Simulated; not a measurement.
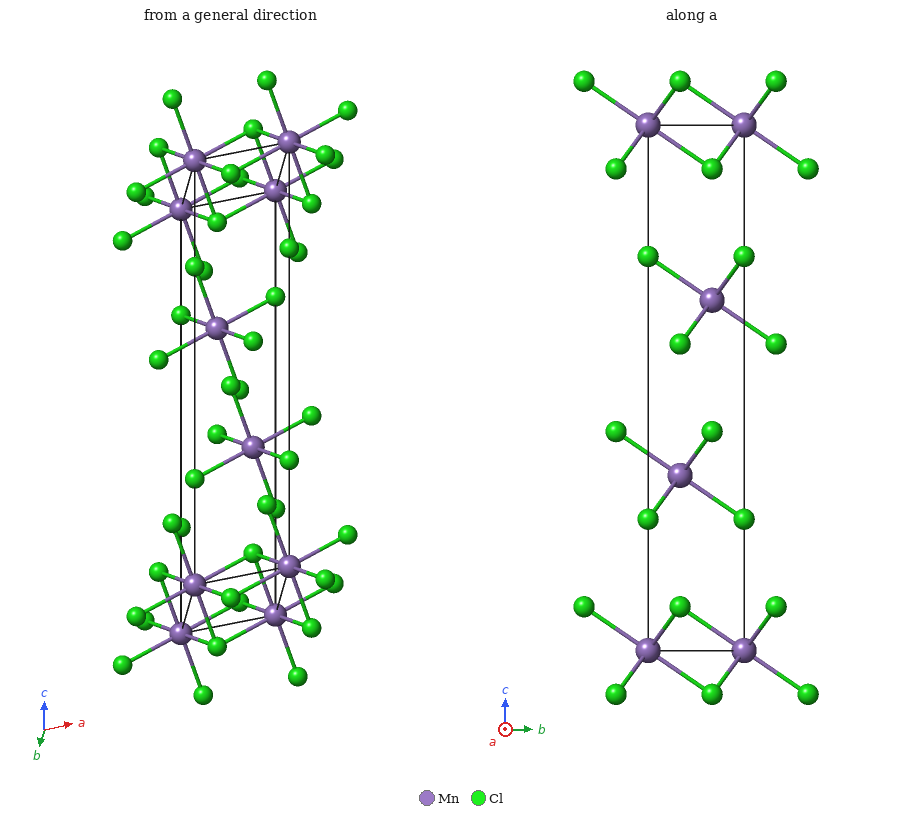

A ball-and-stick rendering, viewed from a general direction and along the a axis. One conventional unit cell is framed, with atoms on its boundary repeated. Some atoms of the next cells are drawn as well.

Cell constants: a = 3.36 Å, b = 3.36 Å, c = 15.94 Å, α = 90.00°, β = 90.00°, γ = 120.00°.

The bonds drawn are Cl–Mn up to 2.96 Å (cut-off distances).

The composition is MnCl2.

### Identify the Bravais lattice.

Rhombohedral (trigonal R) lattice; the crystal system is trigonal.

### Which atoms are bonded to Mn?

Six Cl in an octahedral arrangement at about 2.4 Å.

### What extended units do the bonds make?

The contacts within bonding distance build MnCl2 layers parallel to (001).

Its origin is a structure as deposited in the Crystallography Open Database. The cell was then strained or its atoms displaced on purpose. It was the input of a calculation with the program.

At this level of theory the run's own cell isn't at rest (compressed, at 18 GPa and forces up to 1.3 eV/Å), so its distances can differ from those at equilibrium, the more so the softer the solid.

Time and hardware: the run behind this (3 atoms in its input) took 6.8 s of wall time on 2 threads of Arm Neoverse V2, with a peak memory of 0.42 GiB. Launch command: `dft run input.yaml --threads 2 --pin off --max-ram 6144MiB --backend cpu --events-out ev --progress --plain --runs-dir out`. The host was shared with other jobs. The program was a development build.
